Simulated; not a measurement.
ZrO₂: geometry relaxation (part 1 of 3)

The run: geometry relaxation of ZrO₂ (12 atoms in the cell). Method and program: DFT PBE, scalar-relativistic, plane waves, PAW, no spin polarisation.

The structure derives from an entry of the Crystallography Open Database. It belongs to a series of runs on one base structure; here: wire along [0 0 1], 12 atoms a period. Figures and captions count atoms from 1; the log counts them from 0 in places.

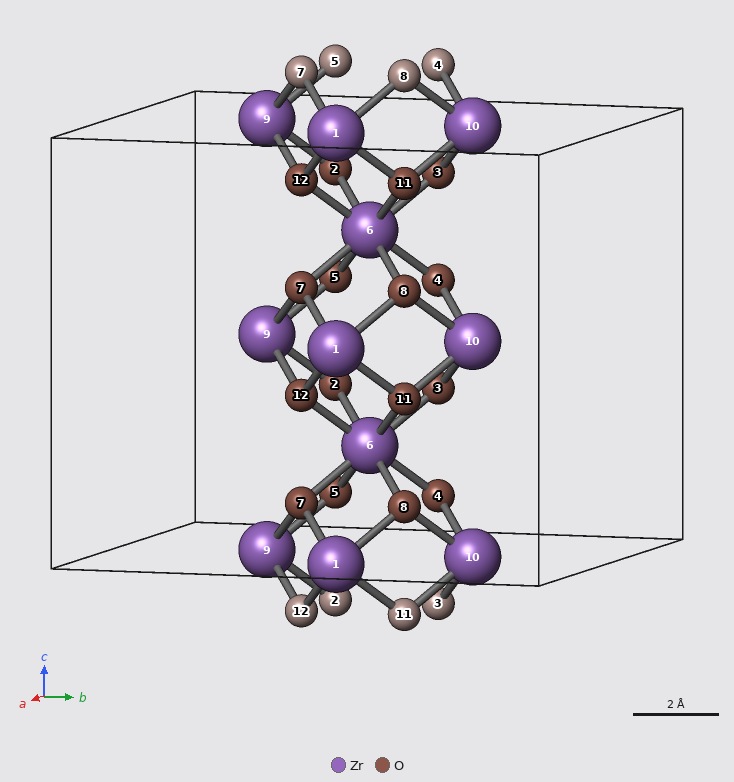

**Figure 1.** The structure as given in the input (ball-and-stick view of the 2 repeat of the cell, with the vacuum cut short, seen slightly off an axis; neighbours outside the cell are drawn fainter; atoms are numbered from 1 in the order of the input). An atom can appear more than once, as a periodic image.

Results in brief

| quantity | value |
| --- | --- |
| outcome | converged |
| electrons treated | 96 |
| free energy | −21284.0257 eV |
| Fermi energy | −1.479 eV |
| gap on the k-point mesh | 1.23 eV |
| final volume | 1007.74 Å³ |
| largest force (length of the vector) at the end | 0.010 eV/Å |
| hardware | 4 threads of Intel Xeon @ 2.90GHz (Ice Lake), 32 GiB of memory available, shared host |
| wall time | 87 s (CPU time 5 min) |
| peak memory | 1.6 GiB |

Notes

Warnings of the run: the exchange-correlation potential is rough where the density is thin.

The input
```yaml
crystal:
  lattice:
    - [12.8, 0.0, 0.0]
    - [0.0, 14.4, 0.0]
    - [0.0, 0.0, 5.1157964025]
  atoms:
    - { symbol: Zr, position: [0.6498768477, 0.5, 0.0] }
    - { symbol: O, position: [0.3501231523, 0.4111840902, 0.75] }
    - { symbol: O, position: [0.3501231523, 0.5888159098, 0.75] }
    - { symbol: O, position: [0.3501231523, 0.5888159098, 0.25] }
    - { symbol: O, position: [0.3501231523, 0.4111840902, 0.25] }
    - { symbol: Zr, position: [0.4500410508, 0.5, 0.5] }
    - { symbol: O, position: [0.5499589492, 0.4111840902, 0.25] }
    - { symbol: O, position: [0.5499589492, 0.5888159098, 0.25] }
    - { symbol: Zr, position: [0.4500410508, 0.3223681805, 0.0] }
    - { symbol: Zr, position: [0.4500410508, 0.6776318195, 0.0] }
    - { symbol: O, position: [0.5499589492, 0.5888159098, 0.75] }
    - { symbol: O, position: [0.5499589492, 0.4111840902, 0.75] }
basis:
  ecutwfc: 420
kpoints:
  mp_grid: { grid: [1, 1, 7] }
hamiltonian:
  xc: pbe
scf:
  occupations: { method: gaussian, width: 0.05 }
output:
  forces: true
  stress: true
  eigenvalues: true
  populations: true
  write_density: true
  write_potential: true
  elf: true
  volumetric_format: npy
relax:
  adjacent_minimum: "off"
  f_tol: 0.02
  max_steps: 45
  cell: { fix: [a, b, alpha, beta, gamma], stress_tol: 0.03 }
```

Run as:
```bash
dft run input.yaml --threads 4 --pin off --max-ram 11264MiB --backend cpu --events-out ev --progress --plain --runs-dir out
```

Log
```
Engine: dft, x86_64-unknown-linux-gnu
Pseudopotentials: kind: paw
Pseudopotential: Zr, paw, valence charge 12, recommended cutoff 420 eV (normal), Zr.paw
Pseudopotential: O, paw, valence charge 6, recommended cutoff 420 eV (normal), O.paw
Functional definition: PBE
  parameter kappa = 0.804
  parameter beta = 0.06672455060314922
  exchange = pbe_x(kappa = kappa, mu = beta*pi^2/3)
  correlation = pbe_c(beta = beta)
Crystal: 12 atoms, lattice volume = 942.944 Å³
Basis set: ecut = 420 eV, 18475 PW (Γ), exchange–correlation on 180×200×72 points (8 copies of the dense FFT grid, shifted against one another)
Bands: 60, of which v1, the nominal top of the filled ones, is band 48 counted from 1 (47 counted from 0)
Symmetry: 4 space group operations
Space group: Pmm2 (ITA 25), of the structure as read, at distance tolerance 9.8e-5 Å
k-points: 4 of 7
Non-local potential: Zr, projectors of the file, l = 0: 3, l = 1: 2, l = 2: 2, l = 3: 2
Non-local potential: O, projectors of the file, l = 0: 2, l = 1: 2, l = 2: 1
PAW form: soft (Blöchl's): semilocal exchange-correlation on the pseudo side does not see the compensation charge
PAW one-centre angular grid: Zr, 590 points (default); XC on 64 Gauss nodes
PAW one-centre angular grid: O, 110 points (default); XC on 64 Gauss nodes
Initial density: superposition of atomic densities (neutral atoms: chi_scale 0, normalization atom), corrected by the library's trained network
Initial wavefunctions: pseudopotential atomic-orbital guess
Functional: x = pbe(κ = 0.804, μ = 0.2195149727645171), c = pbe(β = 0.06672455060314922)
SCF iter   1: F=—  HF=-21274.837259 eV  |F-HF|=—  |Δ(HF+E_count)|=         —  Δρ=1.73e-2  dr2=8.57e0  ethr=1.77e-3  ⟨swp⟩=7.0  Hψ=979  notcnv=0
preconditioner: auto → LDOS  [metal: Δε(μ)=0.017 eV  Ē_g=7.741 eV  σ=0.050 eV  W_gap=0.19  n_scr=112 (ndim 8)  ℏωp=9.6 eV  f_vac=0.716  D(μ)=6.36/eV (n_scr^D=20)  β→1.0]
SCF iter   2: F=—  HF=-21281.581982 eV  |F-HF|=—  |Δ(HF+E_count)|=    6.74e0  Δρ=7.04e-2  dr2=2.02e2  ethr=1.77e-3  ⟨swp⟩=4.0  Hψ=575  notcnv=0  defer=21  recentre
SCF iter   3: F=—  HF=-21274.496538 eV  |F-HF|=—  |Δ(HF+E_count)|=    7.09e0  Δρ=8.66e-3  dr2=3.60e0  ethr=1.77e-3  ⟨swp⟩=3.8  Hψ=625  notcnv=0  defer=18
SCF iter   4: F=—  HF=-21274.265346 eV  |F-HF|=—  |Δ(HF+E_count)|=   2.31e-1  Δρ=6.24e-3  dr2=2.15e0  ethr=1.77e-3  ⟨swp⟩=2.0  Hψ=279  notcnv=0  defer=22
SCF iter   5: F=—  HF=-21274.099613 eV  |F-HF|=—  |Δ(HF+E_count)|=   1.66e-1  Δρ=2.29e-3  dr2=1.04e-1  ethr=1.77e-3  ⟨swp⟩=3.0  Hψ=377  notcnv=0  defer=24
SCF iter   6: F=—  HF=-21274.096695 eV  |F-HF|=—  |Δ(HF+E_count)|=   2.92e-3  Δρ=1.97e-3  dr2=9.07e-2  ethr=1.08e-4  ⟨swp⟩=3.0  Hψ=251  notcnv=0  defer=25
SCF iter   7: F=—  HF=-21274.097521 eV  |F-HF|=—  |Δ(HF+E_count)|=   8.26e-4  Δρ=1.95e-3  dr2=9.54e-2  ethr=9.45e-5  ⟨swp⟩=4.2  Hψ=451  notcnv=0  defer=24
SCF iter   8: F=—  HF=-21274.096409 eV  |F-HF|=—  |Δ(HF+E_count)|=   1.11e-3  Δρ=6.19e-4  dr2=2.12e-2  ethr=9.45e-5  ⟨swp⟩=1.2  Hψ=250  notcnv=0  defer=24
SCF iter   9: F=—  HF=-21274.096095 eV  |F-HF|=—  |Δ(HF+E_count)|=   3.14e-4  Δρ=4.85e-4  dr2=1.09e-2  ethr=2.21e-5  ⟨swp⟩=1.0  Hψ=216  notcnv=0  defer=24
SCF iter  10: F=—  HF=-21274.095948 eV  |F-HF|=—  |Δ(HF+E_count)|=   1.47e-4  Δρ=3.55e-4  dr2=4.98e-3  ethr=1.13e-5  ⟨swp⟩=1.0  Hψ=216  notcnv=0  defer=24
SCF iter  11: F=—  HF=-21274.096018 eV  |F-HF|=—  |Δ(HF+E_count)|=   7.02e-5  Δρ=3.74e-4  dr2=7.04e-3  ethr=5.18e-6  ⟨swp⟩=1.0  Hψ=216  notcnv=0  defer=24
SCF iter  12: F=—  HF=-21274.095876 eV  |F-HF|=—  |Δ(HF+E_count)|=   1.42e-4  Δρ=1.03e-4  dr2=5.40e-4  ethr=5.18e-6  ⟨swp⟩=1.0  Hψ=216  notcnv=0  defer=24
SCF iter  13: F=—  HF=-21274.095869 eV  |F-HF|=—  |Δ(HF+E_count)|=   7.01e-6  Δρ=2.92e-5  dr2=3.76e-5  ethr=5.63e-7  ⟨swp⟩=1.2  Hψ=217  notcnv=0  defer=24
SCF iter  14: F=—  HF=-21274.095236 eV  |F-HF|=—  |Δ(HF+E_count)|=   6.33e-4  Δρ=1.26e-5  dr2=5.65e-6  ethr=3.92e-8  ⟨swp⟩=2.0  Hψ=284  notcnv=0  defer=24
SCF iter  15: F=—  HF=-21274.095236 eV  |F-HF|=—  |Δ(HF+E_count)|=   8.47e-8  Δρ=4.28e-6  dr2=6.80e-7  ethr=5.89e-9  ⟨swp⟩=2.0  Hψ=256  notcnv=0  defer=24
SCF iter  16: F=—  HF=-21274.095236 eV  |F-HF|=—  |Δ(HF+E_count)|=   8.27e-8  Δρ=2.15e-6  dr2=1.19e-7  ethr=7.08e-10  ⟨swp⟩=2.2  Hψ=271  notcnv=0  defer=24
SCF iter  17: F=-21274.095236 eV  HF=-21274.095236 eV  |F-HF|=1.21e-8  |Δ(HF+E_count)|=   1.13e-8  Δρ=8.07e-7  dr2=2.55e-8  ethr=1.04e-10  ⟨swp⟩=18.5  Hψ=1807  notcnv=0
SCF 1 converged in 17 iterations: F = -21274.095236 eV  dr2 = 2.55e-8
  greatest PAW one-centre occupation: 0.996 electrons in one spin orbital (limit 2), on the Zr atom at site 9 (counted from 0), in its partial waves of l = 0
relax step   1: F+E_penalty+E_count = -21274.09523603 eV  Δ(F+E_penalty+E_count) = +0.000e0 eV  max|allowed force component| = 9.485e0 eV/Å  Δτ_max = 0.0000 Å  P = -3.858 GPa  Ω = 942.944 Å³  fix = [a, b, alpha, beta, gamma]  reactions: a -4.037, b -5.127 GPa  (17 SCF iters, dr2 threshold 1.00e-7 eV, accepted)
Crystal: 12 atoms, lattice volume = 941.192 Å³
Basis set: ecut = 420 eV, 18435 PW (Γ), exchange–correlation on 180×200×72 points (8 copies of the dense FFT grid, shifted against one another)
Initial density: handed on by an earlier stage of this run
Initial wavefunctions: those handed on with the density
SCF iter   1: F=—  HF=-21280.831466 eV  |F-HF|=—  |Δ(HF+E_count)|=         —  Δρ=1.77e-2  dr2=3.66e0  ethr=3.10e-3  ⟨swp⟩=8.8  Hψ=866  notcnv=0
preconditioner: auto → Resta (q_TF=auto, 1.865 Å⁻¹)  ε∞=2.3  [insulator: Δε(μ)=0.467 eV  Ē_g=8.589 eV  σ=0.050 eV  W_gap=1.00  n_scr=112 (ndim 8)  ℏωp=9.7 eV  f_vac=0.746  D(μ)=0.00/eV (n_scr^D=0)  ε∞_Penn≈2.3  vacuum switching on, ρ_ref=5.3e-3 e/Å³]
SCF iter   2: F=—  HF=-21283.363039 eV  |F-HF|=—  |Δ(HF+E_count)|=    2.53e0  Δρ=4.74e-2  dr2=5.68e1  ethr=3.10e-3  ⟨swp⟩=3.2  Hψ=442  notcnv=0  defer=24  recentre
preconditioner: auto → LDOS  [insulator: Δε(μ)=0.063 eV  Ē_g=7.920 eV  σ=0.050 eV  W_gap=0.61  n_scr=112 (ndim 8)  ℏωp=9.7 eV  f_vac=0.748  D(μ)=6.04/eV (n_scr^D=20)  ε∞_Penn≈2.5  β→1.0]
SCF iter   3: F=—  HF=-21280.538406 eV  |F-HF|=—  |Δ(HF+E_count)|=    2.82e0  Δρ=1.39e-2  dr2=2.66e0  ethr=3.10e-3  ⟨swp⟩=2.5  Hψ=414  notcnv=0  defer=20
SCF iter   4: F=—  HF=-21280.229298 eV  |F-HF|=—  |Δ(HF+E_count)|=   3.09e-1  Δρ=2.85e-3  dr2=1.01e-1  ethr=2.77e-3  ⟨swp⟩=2.0  Hψ=294  notcnv=0  defer=30
SCF iter   5: F=—  HF=-21280.214801 eV  |F-HF|=—  |Δ(HF+E_count)|=   1.45e-2  Δρ=1.36e-3  dr2=4.17e-2  ethr=1.05e-4  ⟨swp⟩=2.0  Hψ=324  notcnv=0  defer=30
SCF iter   6: F=—  HF=-21280.214420 eV  |F-HF|=—  |Δ(HF+E_count)|=   3.80e-4  Δρ=4.35e-4  dr2=2.18e-3  ethr=4.34e-5  ⟨swp⟩=2.0  Hψ=225  notcnv=0  defer=30
SCF iter   7: F=—  HF=-21280.215123 eV  |F-HF|=—  |Δ(HF+E_count)|=   7.02e-4  Δρ=3.63e-4  dr2=2.55e-3  ethr=2.27e-6  ⟨swp⟩=2.0  Hψ=314  notcnv=0  defer=30
SCF iter   8: F=—  HF=-21280.215297 eV  |F-HF|=—  |Δ(HF+E_count)|=   1.74e-4  Δρ=1.10e-4  dr2=2.78e-4  ethr=2.27e-6  ⟨swp⟩=1.5  Hψ=212  notcnv=0  defer=30
SCF iter   9: F=—  HF=-21280.214622 eV  |F-HF|=—  |Δ(HF+E_count)|=   6.76e-4  Δρ=4.80e-5  dr2=6.54e-5  ethr=2.90e-7  ⟨swp⟩=2.2  Hψ=322  notcnv=0  defer=30
SCF iter  10: F=—  HF=-21280.214629 eV  |F-HF|=—  |Δ(HF+E_count)|=   7.70e-6  Δρ=3.81e-5  dr2=3.88e-5  ethr=6.81e-8  ⟨swp⟩=2.0  Hψ=298  notcnv=0  defer=30
SCF iter  11: F=—  HF=-21280.214634 eV  |F-HF|=—  |Δ(HF+E_count)|=   5.09e-6  Δρ=1.05e-5  dr2=2.32e-6  ethr=4.04e-8  ⟨swp⟩=1.5  Hψ=213  notcnv=0  defer=30
SCF iter  12: F=-21280.214636 eV  HF=-21280.214636 eV  |F-HF|=1.20e-7  |Δ(HF+E_count)|=   1.30e-6  Δρ=4.62e-6  dr2=7.40e-7  ethr=1.25e-9  ⟨swp⟩=21.2  Hψ=2114  notcnv=0
SCF 2 converged in 12 iterations: F = -21280.214636 eV  dr2 = 7.40e-7
  greatest PAW one-centre occupation: 0.996 electrons in one spin orbital (limit 2), on the Zr atom at site 8 (counted from 0), in its partial waves of l = 0
relax step   2: F+E_penalty+E_count = -21280.21463552 eV  Δ(F+E_penalty+E_count) = -6.119e0 eV  max|allowed force component| = 6.218e0 eV/Å  Δτ_max = 0.1949 Å  P = -2.282 GPa  Ω = 941.192 Å³  energy of the carried Pulay correction = +1.122e-3 eV  fix = [a, b, alpha, beta, gamma]  reactions: a -2.749, b -3.343 GPa  (12 SCF iters, dr2 threshold 1.20e-6 eV, accepted)
[... from here on the SCF iterations and repeated set-up lines of each step are left out, up to the last step ...]
SCF 3 converged in 9 iterations: F = -21283.183504 eV  dr2 = 2.60e-7
relax step   3: F+E_penalty+E_count = -21283.18350409 eV  Δ(F+E_penalty+E_count) = -2.969e0 eV  max|allowed force component| = 1.650e0 eV/Å  Δτ_max = 0.1950 Å  P = +0.796 GPa  Ω = 942.575 Å³  energy of the carried Pulay correction = +2.359e-4 eV  fix = [a, b, alpha, beta, gamma]  reactions: a +0.166, b -0.416 GPa  (9 SCF iters, dr2 threshold 1.20e-6 eV, accepted)
SCF 4 converged in 8 iterations: F = -21283.758662 eV  dr2 = 9.18e-7
relax step   4: F+E_penalty+E_count = -21283.75866173 eV  Δ(F+E_penalty+E_count) = -5.752e-1 eV  max|allowed force component| = 9.264e-1 eV/Å  Δτ_max = 0.1519 Å  P = +0.447 GPa  Ω = 974.839 Å³  energy of the carried Pulay correction = -2.007e-2 eV  fix = [a, b, alpha, beta, gamma]  reactions: a -0.158, b +0.075 GPa  (8 SCF iters, dr2 threshold 1.20e-6 eV, accepted)
SCF 5 converged in 9 iterations: F = -21283.886656 eV  dr2 = 4.21e-8
relax step   5: F+E_penalty+E_count = -21283.88665642 eV  Δ(F+E_penalty+E_count) = -1.280e-1 eV  max|allowed force component| = 1.049e0 eV/Å  Δτ_max = 0.0563 Å  P = +0.053 GPa  Ω = 999.338 Å³  energy of the carried Pulay correction = -3.504e-2 eV  fix = [a, b, alpha, beta, gamma]  reactions: a +0.361, b -0.086 GPa  (9 SCF iters, dr2 threshold 1.20e-6 eV, accepted)
SCF 6 converged in 7 iterations: F = -21283.940489 eV  dr2 = 6.65e-7
relax step   6: F+E_penalty+E_count = -21283.94048872 eV  Δ(F+E_penalty+E_count) = -5.383e-2 eV  max|allowed force component| = 2.211e-1 eV/Å  Δτ_max = 0.0374 Å  P = -0.148 GPa  Ω = 999.668 Å³  energy of the carried Pulay correction = -3.524e-2 eV  fix = [a, b, alpha, beta, gamma]  reactions: a -0.229, b -0.190 GPa  (7 SCF iters, dr2 threshold 1.20e-6 eV, accepted)
SCF 7 converged in 6 iterations: F = -21283.944868 eV  dr2 = 1.16e-6
relax step   7: F+E_penalty+E_count = -21283.94486811 eV  Δ(F+E_penalty+E_count) = -4.379e-3 eV  max|allowed force component| = 1.009e-1 eV/Å  Δτ_max = 0.0138 Å  P = -0.025 GPa  Ω = 1000.494 Å³  energy of the carried Pulay correction = -3.574e-2 eV  fix = [a, b, alpha, beta, gamma]  reactions: a -0.099, b -0.034 GPa  (6 SCF iters, dr2 threshold 1.20e-6 eV, accepted)
SCF 8 converged in 6 iterations: F = -21283.943049 eV  dr2 = 4.29e-7
relax step   8: F+E_penalty+E_count = -21283.94304859 eV  Δ(F+E_penalty+E_count) = +1.820e-3 eV  max|allowed force component| = 4.795e-2 eV/Å  Δτ_max = 0.0148 Å  P = -0.108 GPa  Ω = 1003.486 Å³  energy of the carried Pulay correction = -3.754e-2 eV  fix = [a, b, alpha, beta, gamma]  (6 SCF iters, dr2 threshold 6.36e-7 eV, rejected (line search))
SCF 9 converged in 10 iterations: F = -21283.945471 eV  dr2 = 6.67e-12
relax step   9: F+E_penalty+E_count = -21283.94547147 eV  Δ(F+E_penalty+E_count) = -6.034e-4 eV  max|allowed force component| = 2.819e-2 eV/Å  Δτ_max = 0.0073 Å  P = -0.055 GPa  Ω = 1000.853 Å³  energy of the carried Pulay correction = -3.595e-2 eV  fix = [a, b, alpha, beta, gamma]  reactions: a -0.120, b -0.061 GPa  (10 SCF iters, accepted)
SCF 10 converged in 7 iterations: F = -21283.945369 eV  dr2 = 3.40e-9
relax step  10: F+E_penalty+E_count = -21283.94536915 eV  Δ(F+E_penalty+E_count) = +1.023e-4 eV  max|allowed force component| = 2.316e-3 eV/Å  Δτ_max = 0.0046 Å  P = -0.061 GPa  Ω = 1001.224 Å³  energy of the carried Pulay correction = -3.618e-2 eV  fix = [a, b, alpha, beta, gamma]  reactions: a -0.120, b -0.061 GPa  (7 SCF iters, dr2 threshold 4.97e-8 eV, accepted)
SCF 11 converged in 9 iterations: F = -21284.020533 eV  dr2 = 1.07e-11
```
